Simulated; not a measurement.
## ZnNi$_{3}$N: band-structure calculation

System: ZnNi$_{3}$N (Pm-3m, 5 atoms in the cell).
Method: DFT PBE, scalar-relativistic, plane waves, PAW, no spin polarisation.

The structure derives from a Materials Project entry. Figures and captions count atoms from 1; the log counts them from 0 in places.

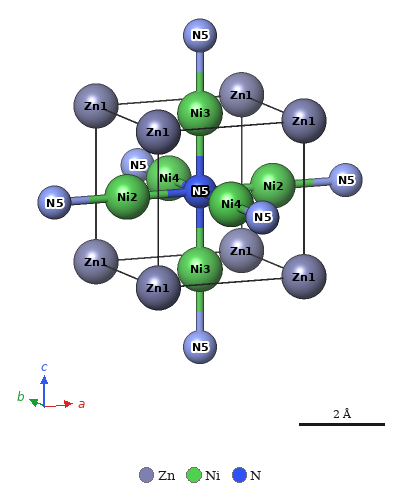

**Figure 1.** The structure (ball-and-stick view of the cell of the calculation, seen slightly off an axis; neighbours outside the cell are drawn fainter; atoms are numbered from 1 in the order of the input).

**Summary**

- outcome: converged
- space group (tolerance 0.01 Å): Pm-3m (221)
- electrons treated: 71
- free energy: −21222.8797 eV
- Fermi energy: 15.744 eV
- gap on the k-point mesh: none (metallic)
- pressure: 0.00 GPa
- largest force (length of the vector): under 0.001 eV/Å
- hardware: 1 thread of Arm Neoverse V1, 24 GiB of memory available, shared host
- wall time: 72 s
- peak memory: 0.45 GiB

The run has no spin polarisation, so a magnetic state may lie lower.

**Input file**
```yaml
crystal:
  lattice:
    - [3.7650620245, 0.0, 0.0]
    - [0.0, 3.7650620245, 0.0]
    - [0.0, 0.0, 3.7650620245]
  atoms:
    - { symbol: Zn, position: [0.0, 0.0, 0.0] }
    - { symbol: Ni, position: [0.0, 0.5, 0.5] }
    - { symbol: Ni, position: [0.5, 0.5, 0.0] }
    - { symbol: Ni, position: [0.5, 0.0, 0.5] }
    - { symbol: "N", position: [0.5, 0.5, 0.5] }
basis:
  ecutwfc: 420
kpoints:
  mp_grid: { grid: [10, 10, 10] }
  band_path:
    path:
      - [[0.0, 0.0, 0.0], [0.0, 0.5, 0.0], [0.5, 0.5, 0.0], [0.0, 0.0, 0.0], [0.5, 0.5, 0.5], [0.0, 0.5, 0.0]]
      - [[0.5, 0.5, 0.5], [0.5, 0.5, 0.0]]
    npoints: 14
hamiltonian:
  xc: pbe
scf:
  occupations: { method: gaussian, width: 0.1 }
  n_extra_bands: 12
output:
  forces: true
  stress: true
  eigenvalues: true
  populations: true
  dos: { projected: true, de: 0.02, nscf_kmesh: { grid: [15, 15, 15] } }
  bader: true
```

Launched with:
```bash
dft run input.yaml --threads 1 --pin off --max-ram 2560MiB --backend cpu --events-out ev --progress --plain --runs-dir out
```

**Log**
```
scf.n_extra_bands = 12 over 36 filled bands (N_el = 71.0): the run solves 48 bands
Engine: dft, aarch64-unknown-linux-gnu
Pseudopotentials: kind: paw
Pseudopotential: Zn, paw, valence charge 12, recommended cutoff 420 eV (normal), Zn.paw
Pseudopotential: Ni, paw, valence charge 18, recommended cutoff 420 eV (normal), Ni.paw
Pseudopotential: N, paw, valence charge 5, recommended cutoff 420 eV (normal), N.paw
Functional definition: PBE
  parameter kappa = 0.804
  parameter beta = 0.06672455060314922
  exchange = pbe_x(kappa = kappa, mu = beta*pi^2/3)
  correlation = pbe_c(beta = beta)
Crystal: 5 atoms, lattice volume = 53.372 Å³
Basis set: ecut = 420 eV, 1021 PW (Γ), exchange–correlation on 54×54×54 points (8 copies of the dense FFT grid, shifted against one another)
Bands: 48, of which v1, the nominal top of the filled ones, is band 36 counted from 1 (35 counted from 0)
Symmetry: 48 space group operations
Space group: Pm-3m (ITA 221), of the structure as read, at distance tolerance 3.8e-5 Å
k-points: 56 of 1000
Non-local potential: Zn, projectors of the file, l = 0: 2, l = 1: 2, l = 2: 3, l = 3: 1
Non-local potential: Ni, projectors of the file, l = 0: 3, l = 1: 2, l = 2: 3, l = 3: 1
Non-local potential: N, projectors of the file, l = 0: 2, l = 1: 2, l = 2: 1
PAW form: soft (Blöchl's): semilocal exchange-correlation on the pseudo side does not see the compensation charge
PAW one-centre angular grid: Zn, 590 points (default); XC on 64 Gauss nodes
PAW one-centre angular grid: Ni, 590 points (default); XC on 64 Gauss nodes
PAW one-centre angular grid: N, 110 points (default); XC on 64 Gauss nodes
Initial density: superposition of atomic densities (neutral atoms: chi_scale 0, normalization atom), corrected by the library's trained network
Initial wavefunctions: pseudopotential atomic-orbital guess
Functional: x = pbe(κ = 0.804, μ = 0.2195149727645171), c = pbe(β = 0.06672455060314922)
SCF iter   1: F=—  HF=-21222.879927 eV  |F-HF|=—  |Δ(HF+E_count)|=         —  Δρ=4.13e-3  dr2=4.53e-3  ethr=1.77e-3  ⟨swp⟩=5.9  Hψ=10021  notcnv=0  defer=55
preconditioner: auto → Kerker (q_TF=auto, 2.861 Å⁻¹)  [metal: Δε(μ)=0.037 eV  Ē_g=12.421 eV  σ=0.100 eV  W_gap=0.20  n_scr=18 (ndim 8)  ℏωp=34.8 eV  f_vac=0.000  D(μ)=2.31/eV (n_scr^D=18)]
SCF iter   2: F=—  HF=-21222.879988 eV  |F-HF|=—  |Δ(HF+E_count)|=   6.09e-5  Δρ=2.08e-3  dr2=1.69e-3  ethr=6.39e-6  ⟨swp⟩=2.1  Hψ=4740  notcnv=0  defer=75
SCF iter   3: F=—  HF=-21222.879654 eV  |F-HF|=—  |Δ(HF+E_count)|=   3.34e-4  Δρ=5.50e-4  dr2=1.69e-4  ethr=2.38e-6  ⟨swp⟩=1.9  Hψ=2769  notcnv=0  defer=75
SCF iter   4: F=—  HF=-21222.879620 eV  |F-HF|=—  |Δ(HF+E_count)|=   3.39e-5  Δρ=2.57e-4  dr2=3.99e-5  ethr=2.37e-7  ⟨swp⟩=2.1  Hψ=3473  notcnv=0  defer=75
SCF iter   5: F=—  HF=-21222.879664 eV  |F-HF|=—  |Δ(HF+E_count)|=   4.37e-5  Δρ=9.94e-5  dr2=3.40e-6  ethr=5.62e-8  ⟨swp⟩=2.1  Hψ=3164  notcnv=0  defer=75
SCF iter   6: F=—  HF=-21222.879664 eV  |F-HF|=—  |Δ(HF+E_count)|=   2.80e-7  Δρ=4.47e-5  dr2=7.30e-7  ethr=4.78e-9  ⟨swp⟩=2.0  Hψ=3656  notcnv=0  defer=75
SCF iter   7: F=—  HF=-21222.879663 eV  |F-HF|=—  |Δ(HF+E_count)|=   2.08e-7  Δρ=1.28e-5  dr2=1.02e-7  ethr=1.03e-9  ⟨swp⟩=2.0  Hψ=3589  notcnv=0  defer=75
SCF iter   8: F=-21222.879663 eV  HF=-21222.879663 eV  |F-HF|=6.88e-9  |Δ(HF+E_count)|=   1.25e-8  Δρ=3.79e-6  dr2=8.08e-9  ethr=1.41e-10  ⟨swp⟩=8.8  Hψ=12458  notcnv=0
SCF 1 converged in 8 iterations: F = -21222.879663 eV  dr2 = 8.08e-9
  greatest PAW one-centre occupation: 1.001 electrons in one spin orbital (limit 2), on the Ni atom at site 2 (counted from 0), in its partial waves of l = 1
```

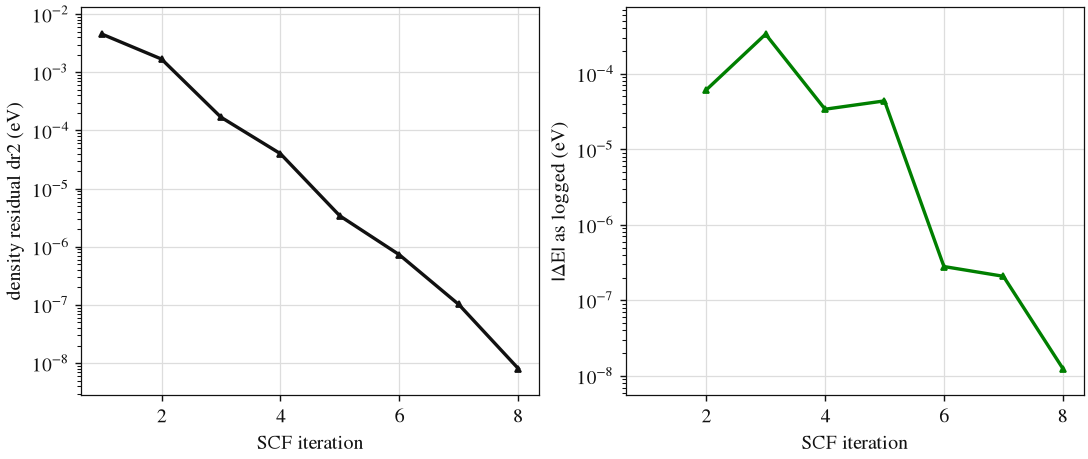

**Figure 2.** Convergence of the self-consistent field: density residual dr2 and size of the energy change against the SCF iteration. The residual falls at every step.

```
NSCF: frozen V_eff on 86 k-points
NSCF: frozen V_eff on 120 k-points
SCF converged after 8 iterations
Free energy (F): -21222.879663 eV
Harris-Foulkes:  -21222.879663 eV  (|F-HF|=6.88e-9)
Internal energy: -21222.867493 eV  (E = F + TS)
E sigma→0 (E₀):  -21222.873578 eV
Entropy (-TS):   -0.012171 eV (-2.434 meV/atom)
Fermi energy:    15.743888 eV
--- Per-component energies (eV) ---
  E_band       = -852.516133
  E_kinetic    = 1112.234175
  E_local      = -12972.040097  (includes V_loc(G=0)·N_el)
  E_nonlocal   = 2577.191578
  E_hartree    = 5446.462437
  E_xc         = -451.172648
  E_vxc        = -455.886765  (∫ρ·V_xc dr)
  E_paw        = -6852.588860  (= ΣΔE_a)
  E_vpaw       = -2006.946597  (= ΣTr[D̂ρ^β])
  E_aug_tail   = 0.001029  (compensation charges beyond the density's cutoff)
  E_ewald      = -10082.955107
  E_smearing   = -0.012171  (= −TS)
  E_closure    = -0.000000  (closes the sum)
  Σ components = -21222.879663   (vs F -21222.879663, Δ=0.00e0)
--- Forces (eV/Å), atoms counted from 1 ---
  atom   1  Zn    -0.00000000    -0.00000000    -0.00000000
  atom   2  Ni     0.00000000    -0.00000000     0.00000000
  atom   3  Ni     0.00000000     0.00000000     0.00000000
  atom   4  Ni     0.00000000    -0.00000000     0.00000000
  atom   5  N     -0.00000000     0.00000000     0.00000000
  max |Σ_I F_I| component: 1.89e-28 eV/Å
--- Stress (GPa, compression-positive) ---
        0.001314       0.000000       0.000000
        0.000000       0.001314       0.000000
        0.000000       0.000000       0.001314
  P = ⅓ Tr σ = 0.0013 GPa (0.013 kbar)
--- Band table (eV; the first three rows and the last of 56) ---
  k-point 0: bands = ["-87.4970", "-87.4828", "-87.4828", "-48.3535", "-48.3535", "-48.3535", "-47.6868", "-47.6868", "-47.6868", "-47.6786", "-47.6786", "-47.6786", "-1.6888", "7.9690", "8.4583", "8.4583", "8.6373", "8.6373", "8.6373", "10.5398", "10.5398", "10.5398", "12.4946", "12.4946", "12.4946", "13.1187", "13.1187", "14.1296", "14.1296", "14.5506", "14.5506", "14.5506", "15.0809", "15.0809", "15.0809", "15.3446", "17.1696", "19.3618", "19.3618", "19.3618", "21.7262", "21.7262", "25.9165", "27.7385", "27.7385", "27.7385", "31.0495", "31.0495"]
  k-point 1: bands = ["-87.4967", "-87.4831", "-87.4828", "-48.3534", "-48.3534", "-48.3534", "-47.6870", "-47.6866", "-47.6866", "-47.6788", "-47.6788", "-47.6786", "-1.6457", "7.9947", "8.4680", "8.4754", "8.6296", "8.6296", "8.6413", "10.2936", "10.4995", "10.4995", "12.5003", "12.5491", "12.5491", "13.0694", "13.1658", "14.1288", "14.2127", "14.5172", "14.5172", "14.5373", "15.0810", "15.0872", "15.0872", "15.3089", "17.2288", "18.8801", "19.4886", "19.4886", "21.7671", "22.3320", "26.2758", "27.1738", "27.3054", "27.3054", "31.0264", "31.0264"]
  k-point 2: bands = ["-87.4958", "-87.4840", "-87.4828", "-48.3532", "-48.3532", "-48.3530", "-47.6877", "-47.6862", "-47.6862", "-47.6795", "-47.6795", "-47.6787", "-1.5288", "7.9576", "8.4932", "8.5675", "8.6083", "8.6083", "8.6518", "9.8645", "10.4075", "10.4075", "12.5158", "12.6695", "12.6695", "12.8572", "13.3015", "14.1259", "14.2673", "14.4451", "14.4451", "14.5019", "15.0812", "15.1075", "15.1075", "15.2046", "17.3997", "18.1925", "19.8279", "19.8279", "21.8966", "23.4364", "26.0273", "26.4225", "26.4225", "27.3124", "30.8678", "30.8678"]
  k-point 55: bands = ["-87.4875", "-87.4875", "-87.4875", "-48.4232", "-48.3161", "-48.3161", "-47.7147", "-47.7147", "-47.7147", "-47.6535", "-47.6535", "-47.6535", "-0.1867", "7.4062", "7.4062", "7.4062", "8.8244", "8.8244", "8.8740", "8.8740", "8.8740", "10.8275", "13.5385", "13.5385", "13.5385", "13.6608", "13.6608", "13.6608", "14.1513", "14.1513", "14.1513", "14.7903", "14.7903", "15.1321", "15.1321", "15.1321", "16.8215", "16.8215", "16.8215", "18.2150", "24.1103", "24.1103", "24.1103", "26.2094", "33.0871", "33.0871", "33.0871", "33.7311"]
--- Löwdin populations: 5 sites ---
  site symbol       q [e]
     0     Zn     11.0895
     1     Ni     17.6769
     2     Ni     17.6769
     3     Ni     17.6769
     4      N      5.8804
  spilling = 0.014074 (of n_electrons = 71.000000)
--- Bader charges: 5 sites ---
  site symbol  charge [e]  shift [e]
     0     Zn      0.2825     0.0013
     1     Ni      0.3027     0.0062
     2     Ni      0.3027     0.0062
     3     Ni      0.3027     0.0062
     4      N     -1.1907     0.0175
  estimated error of the sums over rays = 4.4e-4 e
```

**File bader_charges.tsv**
```
# site	symbol	x_ang	y_ang	z_ang	partial_charge_e	electrons	volume_ang3	relative_density_drop	shared_charge_e	partial_wave_shift_e
# quadrature_error_electrons = 4.4e-4
0	Zn	0.0000	0.0000	0.0000	0.28252	29.71748	12.70	-	0.28252	0.00125
1	Ni	0.0000	1.8825	1.8825	0.30273	27.69727	10.97	-	0.30273	0.00624
2	Ni	1.8825	1.8825	0.0000	0.30273	27.69727	10.97	-	0.30273	0.00624
3	Ni	1.8825	0.0000	1.8825	0.30273	27.69727	10.97	-	0.30273	0.00624
4	N	1.8825	1.8825	1.8825	-1.19071	8.19071	7.76	-	-1.19071	0.01747
```

**File populations.tsv**
```
# site	symbol	l	j	q
# orbitals = lowdin
# n_electrons = 71.000000
# spilling = 0.014074
0	Zn	0_4S	-	1.117022
0	Zn	2_3D	-	9.972503
1	Ni	0_3S	-	1.995777
1	Ni	0_4S	-	0.775798
1	Ni	1_3P	-	5.997926
1	Ni	2_3D	-	8.907435
2	Ni	0_3S	-	1.995777
2	Ni	0_4S	-	0.775798
2	Ni	1_3P	-	5.997926
2	Ni	2_3D	-	8.907435
3	Ni	0_3S	-	1.995777
3	Ni	0_4S	-	0.775798
3	Ni	1_3P	-	5.997926
3	Ni	2_3D	-	8.907435
4	N	0_2S	-	1.591907
4	N	1_2P	-	4.288487
```

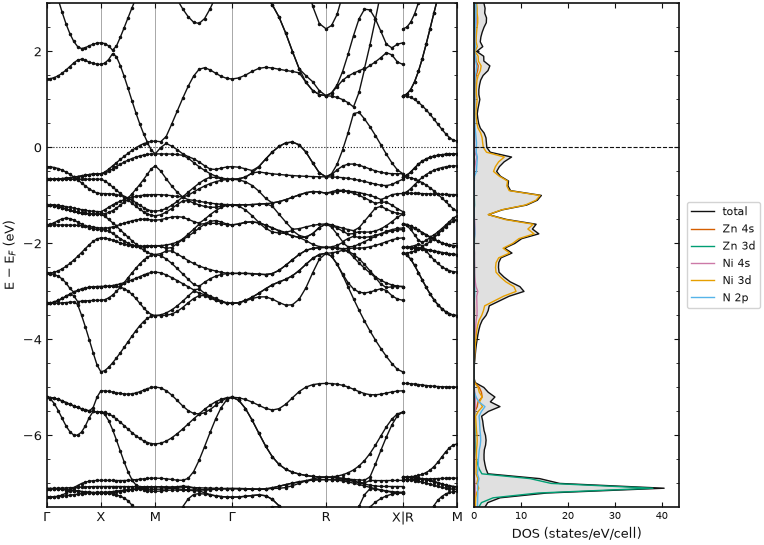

**Figure 3.** Band structure along Γ–X–M–Γ–R–X|R–M and density of states (projected on Löwdin-orthogonalised atomic shells), with energies from the Fermi level. Bands cross the Fermi level: a metal at this level of theory.

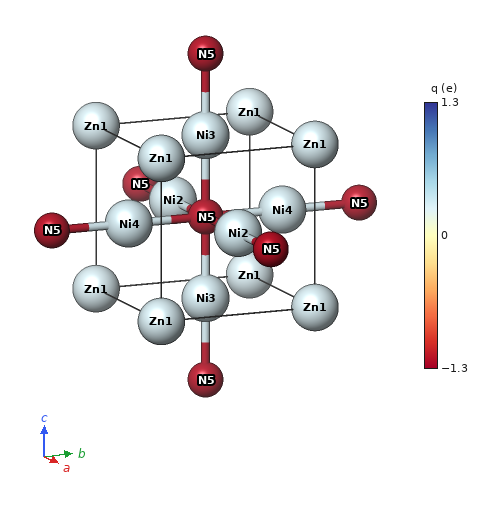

**Figure 4.** Bader charges, as the colour of each atom (ball-and-stick view of the cell of the calculation, seen slightly off an axis; bonded neighbours outside the cell are drawn too; atoms are numbered from 1 in the order of the input). By element: Zn +0.28, Ni +0.30 and N −1.19 e.
